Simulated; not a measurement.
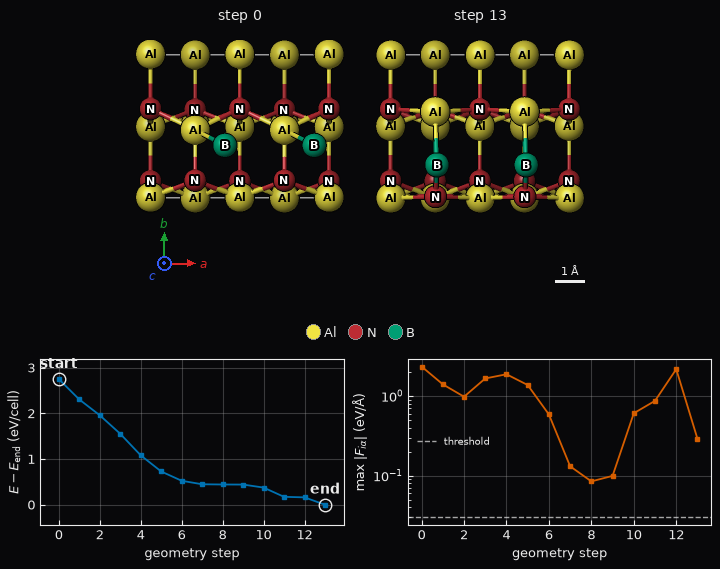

First and last geometry of a constrained relaxation of a slab of composition Al₆BN₆ (cut from the P6_3mc phase), with the history of the run. A ball-and-stick model of the 2 × 1 repeat of the cell, outlined in the plane, without the vacuum, seen along the c axis.

Case: B put at a hollow Al-N-Al site. The slab is the (1 0 0) face of AlN with B on it. 6 atoms are held fixed.

The calculation used an electronic-structure code, DFT r2SCAN, scalar-relativistic, plane waves, PAW. Set-up: plane-wave cutoff 500 eV; k-point mesh 9 × 6 × 1; occupations gaussian; smearing width 0.05 eV; collinear spin; dipole correction; atoms relaxed in a fixed cell; force threshold 0.03 eV/Å; at most 70 steps.

### What do the curves and the structures tell?

The run was cut off at its time limit before it had confirmed the relaxation, so the last structure need not be the relaxed one. The atom that moves furthest is the B atom (1.23 Å at 75° to the normal (−c side)). By element the largest moves are B 1.23 Å, Al 0.74 Å, N 0.63 Å. The cell doesn't change. Near-neighbour distances that change, for instance: Al–N 3.235 → 2.023 Å, Al–N 1.760 → 2.959 Å, B–N 2.192 → 1.425 Å, Al–N 1.969 → 1.855 Å. New bonds form, among them: Al–N (3.23 → 2.02 Å), B–N (2.19 → 1.43 Å). Bonds break, among them: Al–N (1.76 → 2.96 Å). Bond angles that change, for instance: N–Al–B 144.5° → 109.2°, Al–N–Al 113.2° → 91.7°, Al–N–Al 101.2° → 121.1°. The energy falls by 2.751 eV per cell of the calculation in 13 geometry steps. Largest force component: 2.3 eV/Å at the start, 0.29 eV/Å at the end. Cost: 40 min on 2 threads of AMD EPYC 7R43 64-Core Processor (Zen 3), with other jobs on the host, peak memory 2 GiB.

```tsv
step	E − E(0), meV/atom	largest force component, eV/Å
0	0.00	2.3393
1	-34.29	1.3994
2	-60.90	0.9779
3	-92.09	1.6571
4	-128.37	1.8715
5	-155.56	1.3714
6	-171.23	0.5854
7	-177.12	0.1310
8	-177.49	0.0847
9	-177.63	0.0993
10	-182.69	0.6062
11	-198.28	0.8682
12	-199.17	2.1663
13	-211.58	0.2903
```

Limits of the set-up: the periodic images lie only 3.1 Å apart, so the values are limited by the cell's size.
